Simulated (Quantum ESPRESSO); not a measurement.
## Energy of CdTe along an even scaling of the cell

System: CdTe (F-43m, 2 atoms in the cell).
Method: Kohn-Sham DFT of a periodic cell, r2SCAN, SG15 PBE 1.2, no spin polarisation (Quantum ESPRESSO 7.5).

The 7 runs differ only in the geometry, by an even scaling of the cell at fixed fractional positions. The structure derives from an entry of the Crystallography Open Database.

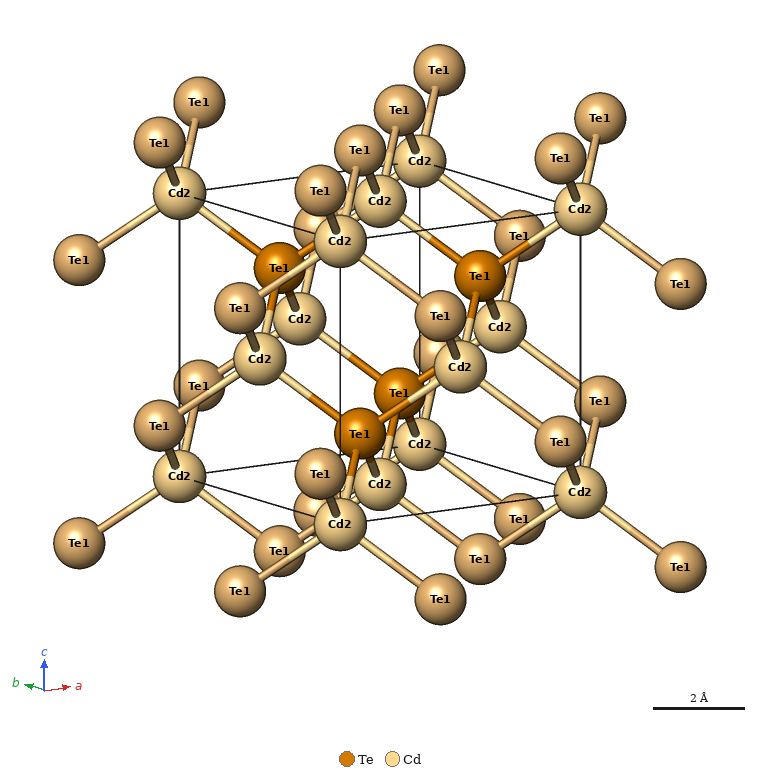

Figure 1. The structure of run 4 (ball-and-stick view of the cell 4 times as large as that of the calculation, set on its symmetry axes, seen at an oblique angle; neighbours outside the cell are drawn fainter; atoms are numbered from 1 in the order of the input). An atom can appear more than once, as a periodic image.

**Input of run 4**
```
&CONTROL
  calculation = 'scf'
  prefix = 'pwscf'
  outdir = './tmp'
  pseudo_dir = './pseudo'
  tstress = .true.
  disk_io = 'nowf'
/
&SYSTEM
  ibrav = 0
  nat = 2
  ntyp = 2
  ecutwfc = 70
  nbnd = 26
  input_dft = 'r2scan'
  occupations = 'smearing'
  smearing = 'fd'
  degauss = 0.00367493
  nosym = .true.
  nr1 = 48
  nr2 = 48
  nr3 = 48
/
&ELECTRONS
  conv_thr = 1d-08
  electron_maxstep = 120
  mixing_beta = 0.5
/
ATOMIC_SPECIES
Te   127.6000 Te_ONCV_PBE-1.2.upf
Cd   112.4140 Cd_ONCV_PBE-1.2.upf
CELL_PARAMETERS angstrom
   0.0000000000    3.2050000000    3.2050000000
   3.2050000000    0.0000000000    3.2050000000
   3.2050000000    3.2050000000    0.0000000000
ATOMIC_POSITIONS crystal
Te     0.7500000000    0.7500000000    0.7500000000
Cd     0.0000000000    0.0000000000    0.0000000000
K_POINTS automatic
5 5 5 0 0 0
```

Command:
```bash
OMP_NUM_THREADS=1 mpirun -n 2 pw.x -nk 2 -in pw.in > pw.out
```

Run 3 differs from it as follows:
```diff
-   0.0000000000    3.2050000000    3.2050000000
-   3.2050000000    0.0000000000    3.2050000000
-   3.2050000000    3.2050000000    0.0000000000
+   0.0000000000    3.1834892848    3.1834892848
+   3.1834892848    0.0000000000    3.1834892848
+   3.1834892848    3.1834892848    0.0000000000
```

**Results, with one run withheld**

```tsv
run	volume per atom (Å³)	free energy per atom, from the lowest run given (meV)	pressure (GPa)	gap on the mesh (eV)
1	30.947	74.10	6.60	1.34
2	31.605	49.85	5.21	1.28
3	32.263	?	?	?
4	32.922	17.12	2.83	1.15
5	33.580	7.59	1.81	1.09
6	34.239	2.01	0.90	1.03
7	34.897	0.00	0.08	0.97
```

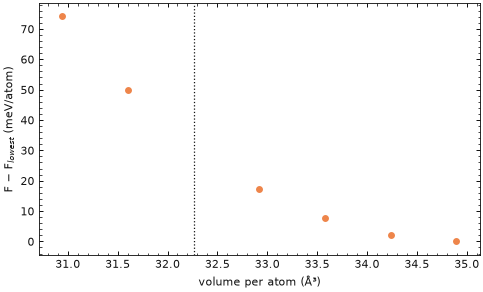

Figure 2. Free energy per atom of the runs given; the dotted line marks run 3.

Fit the runs given and predict run 3.

A cubic polynomial in V^(−2/3) (the Birch–Murnaghan form), fitted to the 6 runs given, misses them by at most 0.01 meV per atom. With x = V^(−2/3) − 0.09723 Å⁻², it reads F = 16.041 + 8684.1 x + 1.1868e+06 x² + 3.5329e+06 x³ (meV per atom). At run 3 it gives 31.05 meV per atom, and the run itself gives 31.04. The slope of the fit gives a pressure −dF/dV of 3.96 GPa there, and the run prints 3.95 GPa. The fit has no minimum inside this range. The gap on the mesh goes, without turning, from 1.34 eV in run 1 to 0.97 eV in run 7; run 3 has 1.21 eV. These are gaps of this functional on this mesh, which can miss the band edges; they aren't the measured gap.

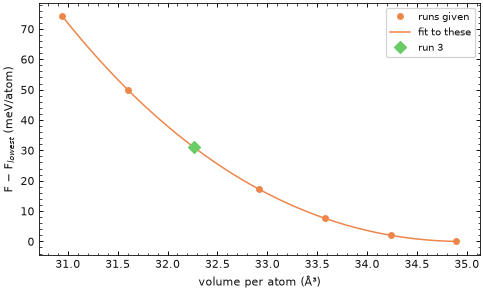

Figure 3. The fit and the withheld run.

**Some lines of the output (run 3)**
```
[...]
     total energy              =    -484.69643862 Ry
     total energy              =    -484.86130501 Ry
     total energy              =    -484.87005170 Ry
     total energy              =    -484.87088799 Ry
     total energy              =    -484.87097343 Ry
     total energy              =    -484.87097185 Ry
     total energy              =    -484.87097432 Ry
     total energy              =    -484.87097438 Ry
     total energy              =    -484.87097439 Ry
     the Fermi energy is     9.6183 ev
!    total energy              =    -484.87097439 Ry
     The total energy is F=E-TS. E is the sum of the following terms:
     Computing stress (Cartesian axis) and pressure
          total   stress  (Ry/bohr**3)                   (kbar)     P=       39.53
```

Notes: Further notes kept with the run: potentials made for another functional. Points of doubt noted for this run: potentials made for another functional.

Time and hardware: 7 timed runs behind this (r2SCAN single point; inputs of 2 atoms) took 1.7 to 1.8 min of wall time each (median 1.8 min), on 2 MPI ranks of Intel Xeon 6975P-C (Granite Rapids). The hosts were shared with other jobs.
